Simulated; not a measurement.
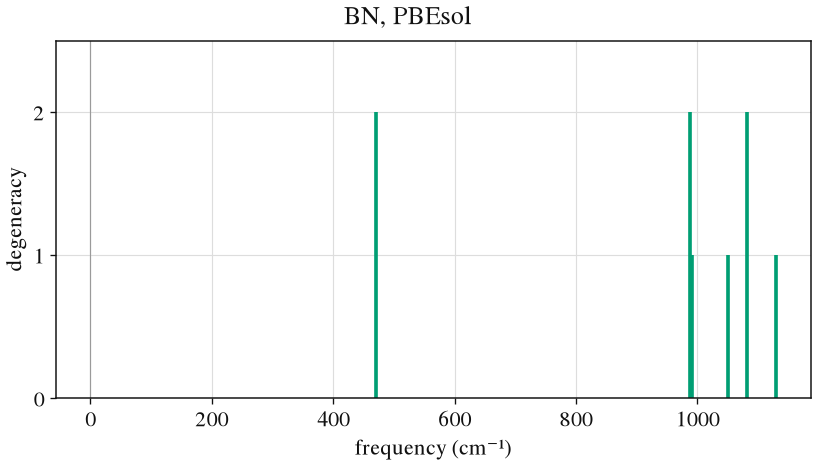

Plotted: zone-centre optical phonon frequencies (the three acoustic modes are left out) for BN, space group P6_3mc (No. 186).

Cell as given: a = 2.526 Å, b = 2.526 Å, c = 4.179 Å, α = 90.00°, β = 90.00°, γ = 120.00°; 4 atoms.

Computed with an electronic-structure code: harmonic phonon frequencies at the zone centre with atoms at rest in the given cell, without the long-range term of polar modes, the three translations left out, imaginary frequencies are negative; plane waves with PAW datasets, Γ-centred k mesh. Level: PBEsol, no spin polarisation.

wave cutoff 420 eV; k mesh 12×12×6; occupations fixed; pressure 7 GPa; phonon method linear response.

This calculation gives: highest mode 1129.9 cm⁻¹ and lowest optical mode 470.1 cm⁻¹.

Now the cell is compressed by 5.9 % in volume, to 5.43 Å³/atom, with shape and atoms relaxed (pressure 35 GPa against 7). What happens?

The highest mode rises from 1129.9 to 1178.9 cm⁻¹ (+4.3 %) and the lowest optical mode rises from 470.1 to 474.3 cm⁻¹ (+0.9 %). The shift of the highest mode amounts to a Grüneisen parameter of 0.69.

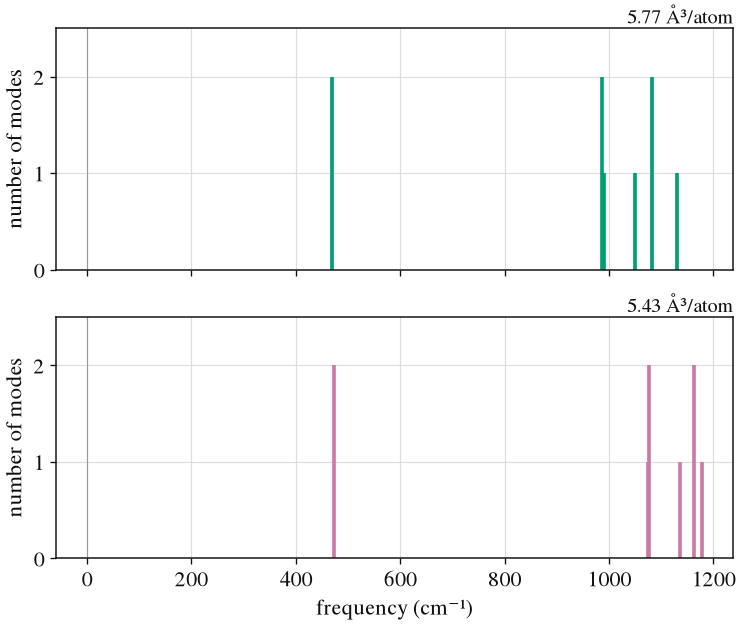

The two results together.

Of two timed runs behind this (PBEsol phonon), the shorter needed 73 s of wall time and the longer 74 s, on one thread of Arm Neoverse V2. Launch command: `dft run input.yaml --threads 1 --pin off --max-ram 3072MiB --backend cpu --events-out ev --progress --plain --runs-dir out`. The hosts were shared, and the program was a development build.
